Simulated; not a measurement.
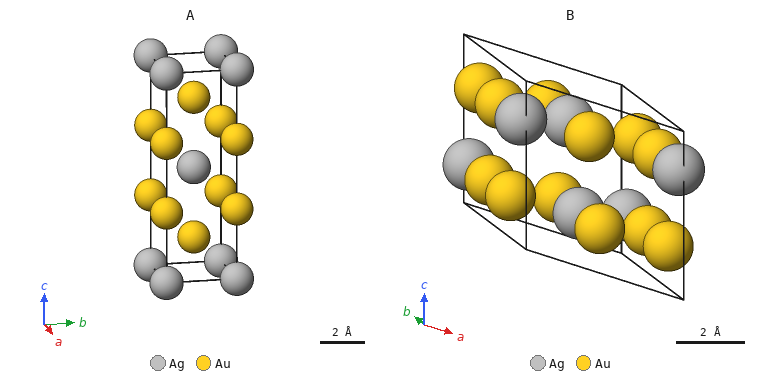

Two structures of AgAu2, each relaxed to rest (conventional cells in solid outline, small ones repeated, not to one scale). Method: DFT PBE, scalar-relativistic, plane waves, PAW, without spin polarisation.

**Characterise the two forms.**

A: 6 atoms a cell on a body-centred tetragonal lattice, I4/mmm. B: 12 atoms a cell on a base-centred monoclinic lattice, C2/c.

**Which structure wins energetically, and by what margin?**

B is lower, by 40 meV/atom at this level of theory (energies at zero smearing). Volumes: A 18.0, B 17.9 Å³/atom.

Time and hardware: of two timed runs behind this (PBE cell relaxation), the shorter took 81 s of wall time and the longer 4.5 min, on one thread of Arm Neoverse V2. Shared hosts; development build.
